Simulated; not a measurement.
**ScAg$_{2}$: densities and their changes**

Space group I4/mmm. The cell comes from a database of computed structures, not from a measurement.

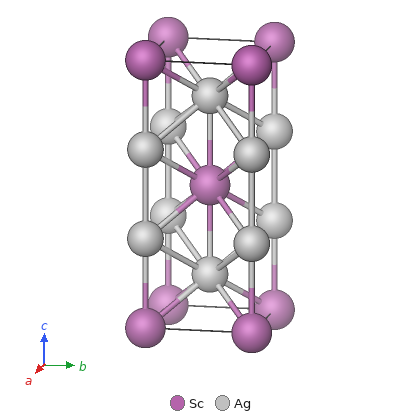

The conventional cell.

Input file:

```
crystal:
  lattice:
    - [0.0, -3.5382584052, 0.0]
    - [3.5382584052, 0.0, 0.0]
    - [-1.7691292026, 1.7691292026, 4.4632091491]
  atoms:
    - { symbol: Sc, position: [0.0, 0.0, 0.0] }
    - { symbol: Ag, position: [0.66664281, 0.66664281, 0.33328562] }
    - { symbol: Ag, position: [0.33335719, 0.33335719, 0.66671438] }
basis:
  ecutwfc: 420
  fft_grid_basis: typed
kpoints:
  mp_grid: { grid: [10, 10, 10] }
hamiltonian:
  xc: pbe
  pseudopotentials: { kind: paw }
scf:
  occupations: { method: gaussian, width: 0.05 }
output:
  forces: true
  stress: true
  eigenvalues: true
  bader: true
  write_density: true
  volumetric_format: npy
  elf: true
```

Command:

```sh
dft run input.yaml --threads 1 --pin off --max-ram 2560MiB --backend cpu --events-out ev --progress --plain --runs-dir out
```

The picture shows the conventional cell (a = 3.54 Å, b = 3.54 Å, c = 8.93 Å, α = 90.00°, β = 90.00°, γ = 90.00°).

Method: DFT PBE, scalar-relativistic, plane waves, PAW.

Core electrons are frozen (PAW), so the maps are meaningful between the atoms, not at the nuclei.

### 1. Bonding charge

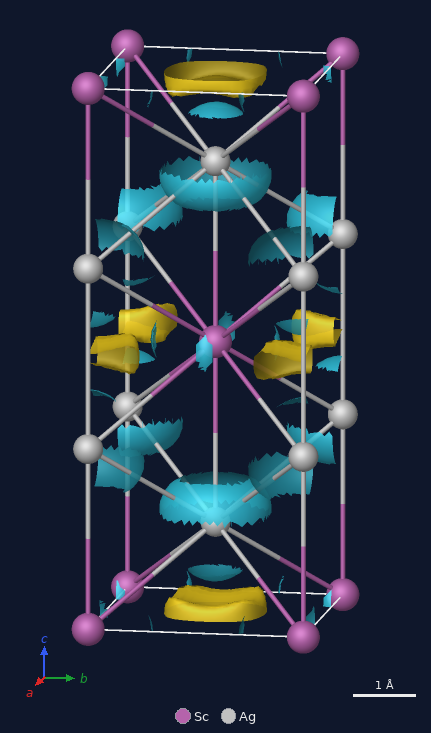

Density of the crystal less the sum of free-atom densities: yellow surfaces at +0.04 and cyan ones at −0.04 e/Å³, in the conventional cell seen slightly off an axis (the regions close to the nuclei are left out). Cores are masked to 1.0 Å (Sc) and 0.9 Å (Ag).

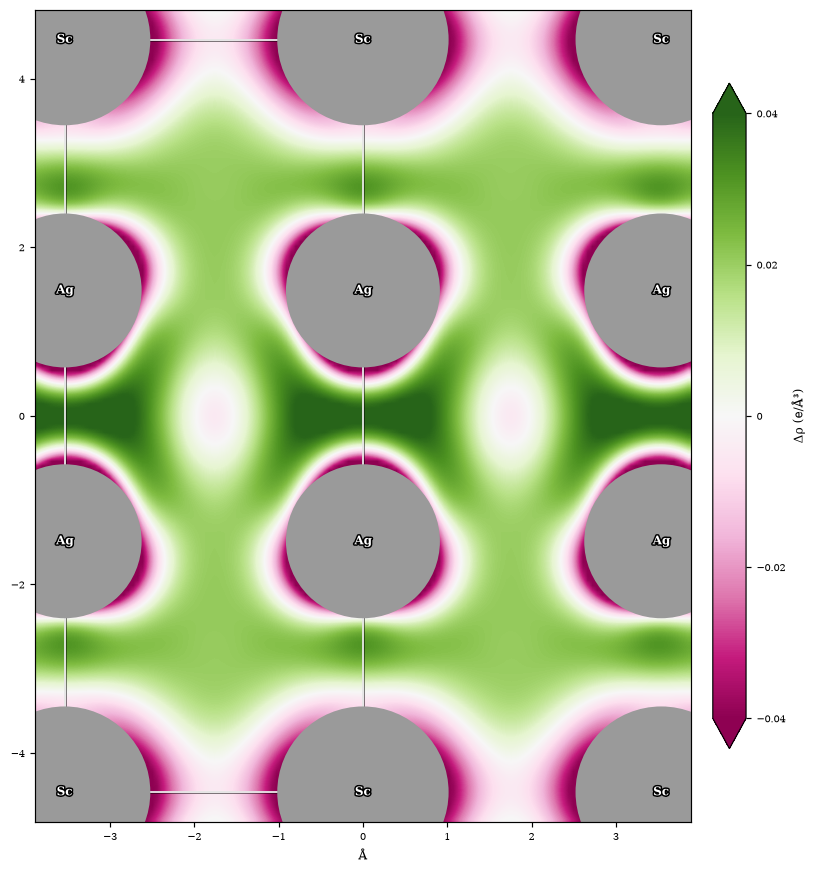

The same field as a map on the (100) plane of the conventional cell, with grey discs over the atomic cores.

What does the deformation density say about the bonding?

Answer. Ag–Sc (2.91 Å): Δρ is +0.03 e/Å³ at the midpoint. Ag–Ag (2.91 Å): Δρ is +0.02 e/Å³ at the midpoint. Sc–Sc (3.54 Å): Δρ is about zero at the midpoint. Over the whole cell, outside the masked cores, the largest gain, 0.05 e/Å³, lies 1.6 Å from a silver nucleus and 2.0 Å from a scandium one, and the largest loss lies at the edge of the masked core of Ag. In all about 0.24 e an atom is rearranged against the free atoms.

### 2. Change of volume

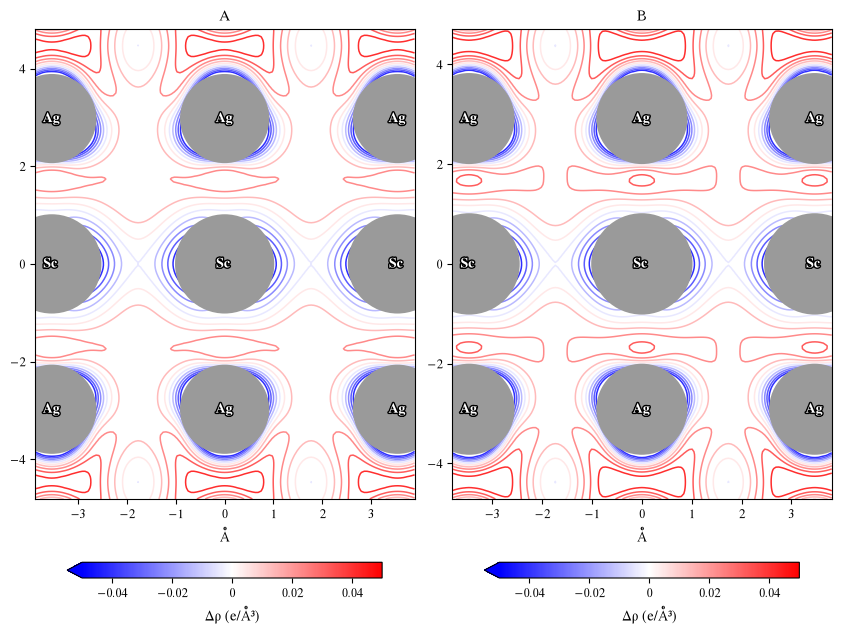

ScAg$_{2}$: deformation density on the (010) plane of the conventional cell at two volumes, with the same fractional coordinates and one colour scale. Grey discs cover the cores. Panel B has 94 % of the volume of panel A.

How do bonds, bonding charge and pressure respond to this change of volume?

Answer. From A to B, Ag–Sc goes from 2.91 to 2.85 Å, and Δρ at its midpoint from +0.029 to +0.032 e/Å³.
The pressure is 2.0 GPa in A and 9.0 GPa in B.
The rearranged charge is 0.24 e an atom in A and 0.25 e in B.

### 3. Taking out a sublattice

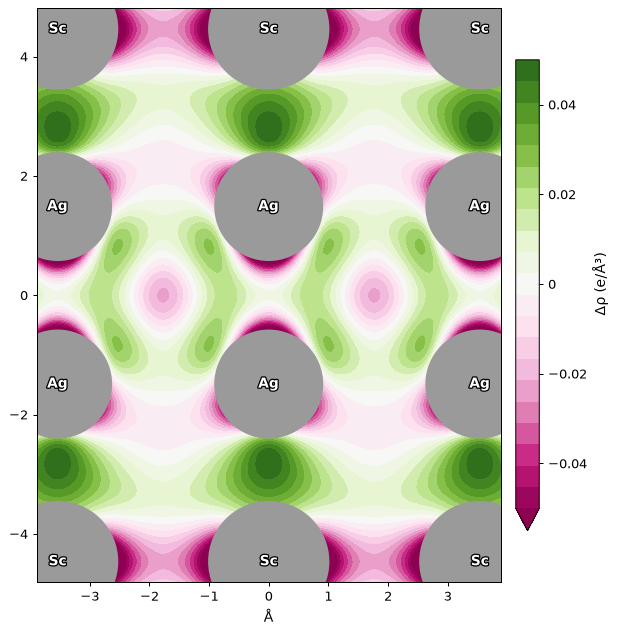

Density of the crystal less the densities of its Ag sublattice and of the rest (Sc), each computed alone with the atoms in place (the rest without spin, the Ag sublattice without): a map on the (010) plane of the conventional cell, with grey discs over the atomic cores. Cores are masked to 1.0 Å (Sc) and 0.9 Å (Ag).

What does the difference density show?

Answer. Over the whole cell, outside the masked cores, the largest gain, 0.05 e/Å³, lies 1.2 Å from a silver nucleus and 1.8 Å from a scandium one, and the largest loss lies at the edge of the masked cores of Sc and Ag. About 0.3 e is rearranged for each Ag atom. By Bader's partition Ag carries −0.75 e, so it takes electrons from the rest. Among metals such charges hang on how the charge between the atoms is shared out.

How much energy binds the Ag sublattice to the rest, with both frozen?

Answer. E(crystal) − E(Ag sublattice) − E(rest) is −1.9 eV for each Ag atom (negative: bound). The references are the frozen sublattices, not the elements, so this isn't a formation energy. A moment in a sublattice run without spin would make it less negative.

### 4. Putting it together

The two pressures give a mean stiffness −ΔP/Δln V of about 114 GPa over this range, with the atoms held at their fractional positions.

Cost: 4 timed runs behind this took 7.8 to 39 s of wall time each, on one thread of Arm Neoverse N1. The hosts were shared with other jobs. The program was a development build.
